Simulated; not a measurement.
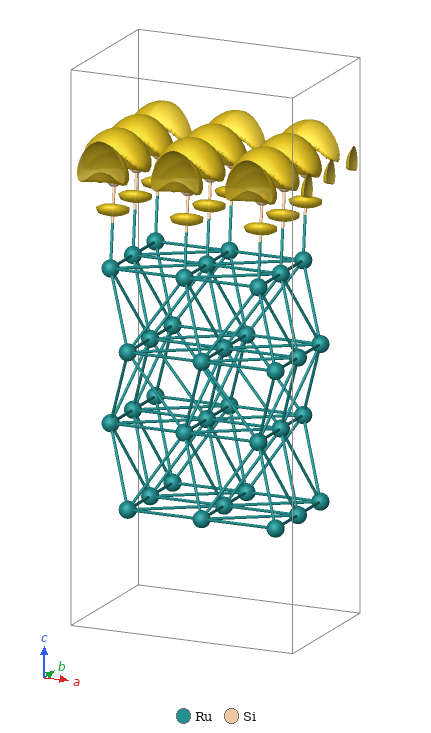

Figure. SiRu4 (slab). Isosurface of the ELF at 0.75 (yellow), seen slightly off an axis. Core shells and regions of very low density are left out. Sticks mark near contacts.

Relaxed with some atoms or directions held in place (force components of up to 0.6 eV/Å remain); computed without spin polarisation; PAW files of the earlier set (soft_1).

The calculation used DFT PBE, scalar-relativistic, plane waves, PAW.

In a PAW calculation such maps are meaningful between the atoms, not at the nuclei.

```yaml
crystal:
  lattice:
    - [2.71980, 0.00000, 0.00000]
    - [-1.35990, 2.35541, 0.00000]
    - [0.00000, 0.00000, 21.86634]
  atoms:
    - { symbol: Ru, position: [0.66667, 0.33333, 0.18293] }
    - { symbol: Ru, position: [0.33333, 0.66667, 0.28118] }
    - { symbol: Ru, position: [0.66667, 0.33333, 0.37908] }
    - { symbol: Ru, position: [0.33333, 0.66667, 0.47408] }
    - { symbol: Si, position: [0.33333, 0.83333, 0.58244] }
```

Describe the localisation domains.

The ELF exceeds this value in one lobe of the valence shell of Si pointing towards Ru (polar bonds) and one lobe on Si, pointing away from the bonds (lone pairs), counted in one cell of 5 atoms. Counts are for one cell; the picture repeats the cell along the surface. Along the contacts the grid gives the following. Si–Ru (2.41 Å): the ELF peaks at about 0.80 in the valence shell of Si, 0.8 Å from its nucleus, and is about 0.50 at the midpoint. Ru–Ru (2.60 Å): the ELF is about 0.35 at the midpoint.

Does the calculation make it a metal, or give it a gap?

It is metallic or semimetallic at this level of theory: no gap opens.

The PBE relaxation behind this (5 atoms in its input) took 4.1 min (wall time) on one thread of Arm Neoverse N1, with a peak memory of 0.55 GiB. Launch command: `dft run input.yaml --threads 1 --pin off --max-ram 3072MiB --backend cpu --events-out ev --progress --plain --runs-dir out`. The host was shared with other jobs. The program was a development build.
